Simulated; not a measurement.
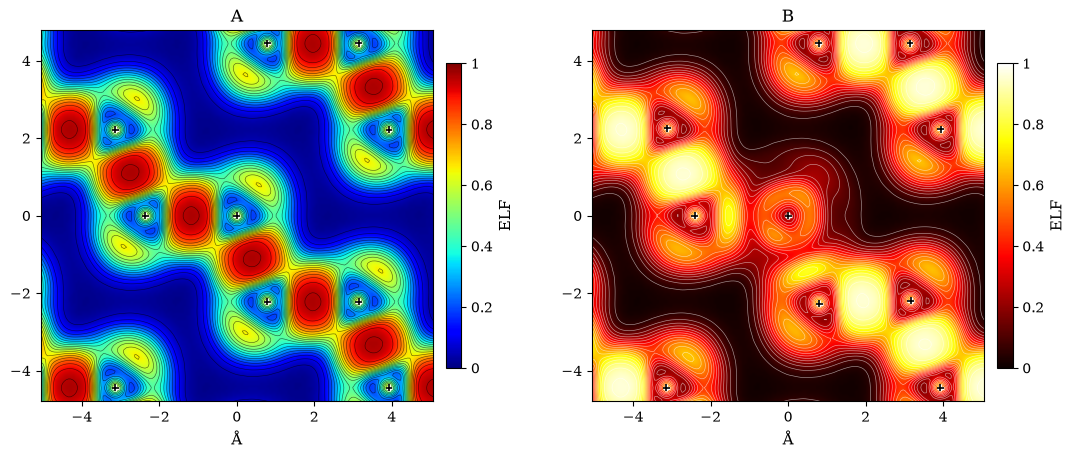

The electron localisation function of 2 systems, each on a plane through atoms (crosses mark nuclei in the plane).

All numbers below come from an electronic-structure code, DFT r2SCAN, scalar-relativistic, plane waves, PAW.

System 1: Si, the (010) plane of the calculation cell. Space group Fd-3m; a cell that goes back to a database of computed crystals (as listed there, or changed since), not necessarily the ambient phase.

```cif
data_structure
_symmetry_space_group_name_H-M 'P 1'
_symmetry_Int_Tables_number 1
_cell_length_a 9.4288
_cell_length_b 9.4288
_cell_length_c 9.4288
_cell_angle_alpha 109.471
_cell_angle_beta 109.471
_cell_angle_gamma 109.471
_cell_volume 645.27
loop_
_atom_site_label
_atom_site_type_symbol
_atom_site_fract_x
_atom_site_fract_y
_atom_site_fract_z
_atom_site_occupancy
Si1 Si 0.00000 0.00000 0.75000 1
Si2 Si 0.75000 0.25000 0.75000 1
Si3 Si 0.75000 0.00000 0.00000 1
Si4 Si 0.50000 0.50000 0.75000 1
Si5 Si 0.50000 0.25000 0.00000 1
Si6 Si 0.50000 0.00000 0.25000 1
Si7 Si 0.25000 0.75000 0.75000 1
Si8 Si 0.25000 0.50000 0.00000 1
Si9 Si 0.25000 0.25000 0.25000 1
Si10 Si 0.25000 0.00000 0.50000 1
Si11 Si 0.00000 0.75000 0.00000 1
Si12 Si 0.00000 0.50000 0.25000 1
Si13 Si 0.00000 0.25000 0.50000 1
Si14 Si 0.75000 0.75000 0.25000 1
Si15 Si 0.75000 0.50000 0.50000 1
Si16 Si 0.50000 0.75000 0.50000 1
Si17 Si 0.00000 0.00000 0.50000 1
Si18 Si 0.75000 0.25000 0.50000 1
Si19 Si 0.75000 0.00000 0.75000 1
Si20 Si 0.50000 0.50000 0.50000 1
Si21 Si 0.50000 0.25000 0.75000 1
Si22 Si 0.50000 0.00000 0.00000 1
Si23 Si 0.25000 0.75000 0.50000 1
Si24 Si 0.25000 0.50000 0.75000 1
Si25 Si 0.25000 0.25000 0.00000 1
Si26 Si 0.25000 0.00000 0.25000 1
Si27 Si 0.00000 0.75000 0.75000 1
Si28 Si 0.00000 0.50000 0.00000 1
Si29 Si 0.00000 0.25000 0.25000 1
Si30 Si 0.75000 0.75000 0.00000 1
Si31 Si 0.75000 0.50000 0.25000 1
Si32 Si 0.50000 0.75000 0.25000 1
```

System 2: Si₃₁Pd (cell charge +2, with a compensating background) (cell with a defect), the (001) plane of the calculation cell. 

Question: Which map belongs to which system?

Answer: Panel A is system 1, Si: the plane holds Si. Si–Si (2.36 Å): the ELF peaks at about 0.95 between the atoms: a covalent bond. Panel B is system 2, Si₃₁Pd: the plane holds Pd and Si. Si–Si (2.36 Å): the ELF peaks at about 0.95 between the atoms: a covalent bond.

Wall-clock times with 32 atoms in the input: r2SCAN single point, 9.7 s; r2SCAN relaxation, 1.8 min. They ran on 8 threads of AMD EPYC (Zen 3). Launch command: `dft run input.yaml --threads 8 --pin off --max-ram 20480MiB --backend cpu --events-out ev --progress --plain --runs-dir out`. The times give a sense of scale, and aren't a controlled comparison. The hosts were shared with other jobs. The program was a development build.
